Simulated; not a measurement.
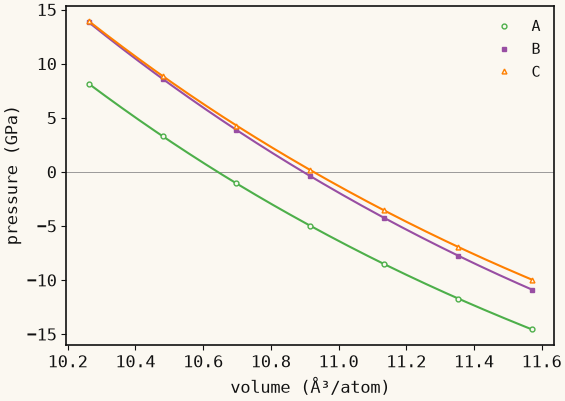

The picture above shows the pressure against volume, with one curve for each functional, for AlGaN₂ (space group P3m1). The labels are replaced by letters. In alphabetical order the cases are: LDA; PBEsol; r2SCAN.

Calculation: plane-wave DFT, no spin polarisation; energies at scaled volumes of the given cell, shape and fractions fixed, counted from the fit's minimum, third-order Birch-Murnaghan fit. All runs: no spin polarisation.

```json
{"setting": "k mesh", "value": "10×10×5"}
{"setting": "occupations", "value": "Fermi–Dirac"}
{"setting": "smearing width", "value": "0.05 eV"}
{"setting": "potentials", "value": "built-in PAW"}
```

### Which letter stands for which functional?

A: LDA; B: r2SCAN; C: PBEsol.

Note: the atomic fractions, and in a volume scan the shape, are frozen while scaling, which makes layered, chain and framework solids too stiff.

Time and hardware: 24 timed runs behind this (inputs of 4 atoms) needed 2.4 to 40 s of wall time each (median 3.4 s), on one thread of Intel Xeon at 2.3 GHz. The hosts were shared, so the times are rough. The program was a development build.
